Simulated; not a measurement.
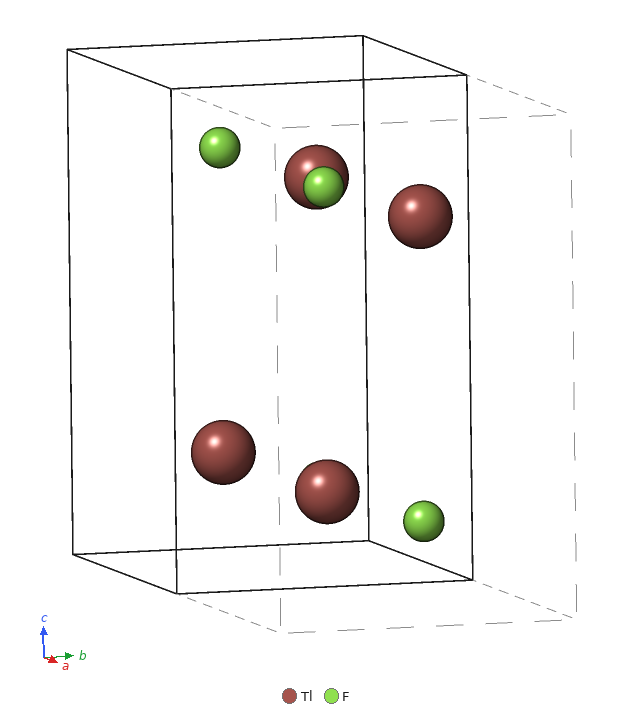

Structure drawing (ball-and-stick), viewed slightly off an axis. The structure is repeated 2×1×1 times; solid lines mark one conventional unit cell.

TlF, space group P2_1/m (No. 11), a = 3.78 Å, b = 3.78 Å, c = 6.12 Å, α = 90.00°, β = 92.01°, γ = 90.00°.

Level of theory and settings: unnamed code, DFT PBEsol, scalar-relativistic, plane waves, PAW, plane-wave cutoff 420 eV, k-points about 0.28 Å⁻¹ apart, Gaussian smearing of 0.05 eV, no spin polarisation.

What is the band gap, if any?

Answer. A semiconductor at this level, with a gap of 2.97 eV on the k-mesh (the true edges may lie between mesh points, so the gap can be somewhat smaller).

What is the computed pressure?

Answer. The computed pressure is -1.4 GPa (stretched: it would shrink).

The initial geometry was a structure as deposited in the Crystallography Open Database. The cell was then strained or its atoms displaced on purpose. It was run through an electronic-structure code as a DFT input.

Timing: the PBEsol single point behind this (4 atoms in its input) took 6.6 s on one thread (processor not recorded). The program was a development build.
